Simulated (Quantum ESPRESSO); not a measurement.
# Energy of BN along an even scaling of the cell

System: BN (P6₃mc, 4 atoms in the cell).
Method: Kohn-Sham DFT of a periodic cell, PBE, SSSP 1.3 efficiency PBE, no spin polarisation (Quantum ESPRESSO 7.5).

The 7 runs differ only in the geometry, by an even scaling of the cell at fixed fractional positions. The structure derives from a Materials Project entry.

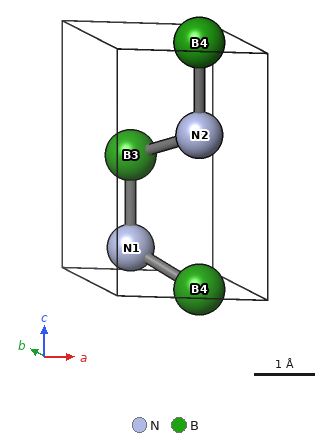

Figure 1. The structure of run 4 (ball-and-stick view of the cell of the calculation, seen slightly off an axis; atoms are numbered from 1 in the order of the input).

**Input file of run 4**
```
&CONTROL
  calculation = 'scf'
  prefix = 'pwscf'
  outdir = './tmp'
  pseudo_dir = './pseudo'
  tprnfor = .true.
  tstress = .true.
  disk_io = 'low'
/
&SYSTEM
  ibrav = 0
  nat = 4
  ntyp = 2
  ecutwfc = 60
  ecutrho = 480
  nbnd = 14
  occupations = 'smearing'
  smearing = 'fd'
  degauss = 0.00367493
/
&ELECTRONS
  conv_thr = 8d-10
  electron_maxstep = 120
  mixing_beta = 0.5
/
ATOMIC_SPECIES
N     14.0070 N.pbe-n-radius_5.UPF
B     10.8100 b_pbe_v1.4.uspp.F.UPF
CELL_PARAMETERS angstrom
   2.5539396017    0.0000000000    0.0000000000
  -1.2769698009    2.2117765748    0.0000000000
   0.0000000000    0.0000000000    4.2268550000
ATOMIC_POSITIONS crystal
N      0.3333333333    0.6666666667    0.1252760000
N      0.6666666667    0.3333333333    0.6252760000
B      0.3333333333    0.6666666667    0.4997240000
B      0.6666666667    0.3333333333    0.9997240000
K_POINTS automatic
12 12 6 0 0 0
```

**File pp_density.in of run 4**
```
&INPUTPP
  prefix = 'pwscf'
  outdir = './tmp'
  filplot = 'density.dat'
  plot_num = 0
/
&PLOT
  nfile = 1
  filepp(1) = 'density.dat'
  iflag = 3
  output_format = 6
  fileout = 'density.cube'
/
```

**File pp_potential.in of run 4**
```
&INPUTPP
  prefix = 'pwscf'
  outdir = './tmp'
  filplot = 'potential.dat'
  plot_num = 11
/
&PLOT
  nfile = 1
  filepp(1) = 'potential.dat'
  iflag = 3
  output_format = 6
  fileout = 'potential.cube'
/
```

Command:
```bash
OMP_NUM_THREADS=1 pw.x -in pw.in > pw.out
OMP_NUM_THREADS=1 pp.x -in pp_density.in > pp_density.out
OMP_NUM_THREADS=1 pp.x -in pp_potential.in > pp_potential.out
```

Lattice vectors (Å) and fractional positions of run 4:
```
   2.553940    0.000000    0.000000
  -1.276970    2.211777    0.000000
   0.000000    0.000000    4.226855
N   0.333333  0.666667  0.125276
N   0.666667  0.333333  0.625276
B   0.333333  0.666667  0.499724
B   0.666667  0.333333  0.999724
```

Run 6 has the same physical settings and fractional positions; its lattice vectors (Å) are:
```
   2.587548    0.000000    0.000000
  -1.293774    2.240882    0.000000
   0.000000    0.000000    4.282478
```

**Results, with one run withheld**

| run | volume per atom (Å³) | free energy per atom, from the lowest run given (meV) | pressure (GPa) | gap on the mesh (eV) |
| --- | --- | --- | --- | --- |
| 1 | 5.611 | 25.26 | 24.13 | 5.12 |
| 2 | 5.730 | 10.40 | 14.80 | 5.15 |
| 3 | 5.850 | 2.18 | 6.32 | 5.19 |
| 4 | 5.969 | 0.00 | −1.40 | 5.22 |
| 5 | 6.088 | 3.30 | −8.42 | 5.24 |
| 6 | 6.208 | ? | ? | ? |
| 7 | 6.327 | 24.47 | −20.64 | 5.29 |

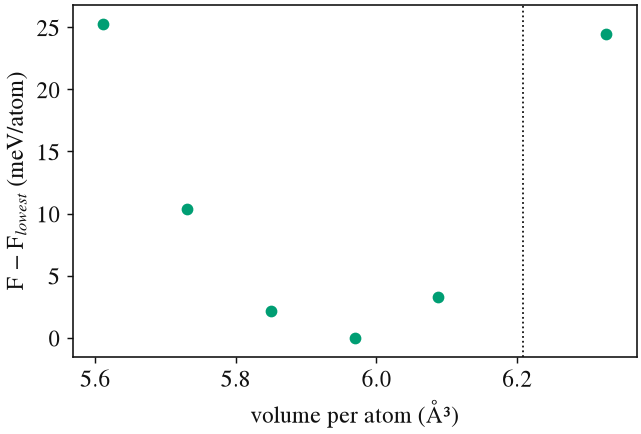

Figure 2. Free energy per atom of the runs given; the dotted line marks run 6.

Estimate the energy of run 6 from the others.

A cubic polynomial in V^(−2/3) (the Birch–Murnaghan form), fitted to the 6 runs given, misses them by at most 0.02 meV per atom. With x = V^(−2/3) − 0.30553 Å⁻², it reads F = 0.18229 + 382.96 x + 1.6753e+05 x² − 59567 x³ (meV per atom). At run 6 it gives 11.66 meV per atom, and the run itself gives 11.61. The slope of the fit gives a pressure −dF/dV of −14.31 GPa there, and the run prints −14.82 GPa. The two needn't agree exactly: the fit is approximate, and the printed stress carries an error of its own. The fit has its minimum at 5.955 Å³ per atom, where V d²F/dV² gives 372 GPa. Cell shape and fractional positions are held, so this is the stiffness under even scaling; the relaxed bulk modulus wasn't computed. The gap on the mesh goes, without turning, from 5.12 eV in run 1 to 5.29 eV in run 7; run 6 has 5.27 eV. These are gaps of this functional on this mesh, which can miss the band edges; they aren't the measured gap.

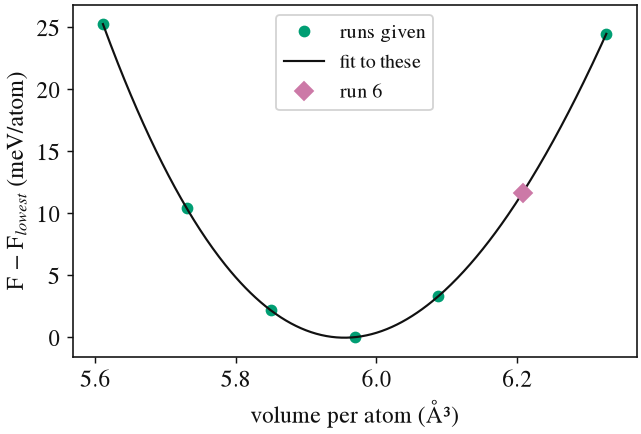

Figure 3. The fit and the withheld run.

**Some lines of the output (run 6)**
```
[...]
     number of k points=    76  Fermi-Dirac smearing, width (Ry)=  0.0037
     total energy              =     -53.43050066 Ry
     total energy              =     -53.50974284 Ry
     total energy              =     -53.51357899 Ry
     total energy              =     -53.51420310 Ry
     total energy              =     -53.51442238 Ry
     total energy              =     -53.51445760 Ry
     total energy              =     -53.51446556 Ry
     total energy              =     -53.51446587 Ry
     the Fermi energy is    12.4129 ev
!    total energy              =     -53.51446591 Ry
     The total energy is F=E-TS. E is the sum of the following terms:
     Computing stress (Cartesian axis) and pressure
          total   stress  (Ry/bohr**3)                   (kbar)     P=     -148.17
```

Time and hardware: 7 timed runs behind this (PBE single point; inputs of 4 atoms) took 18 to 22 s of wall time each (median 20 s), on one thread of Arm Neoverse V1. The hosts were shared, so the times are rough.
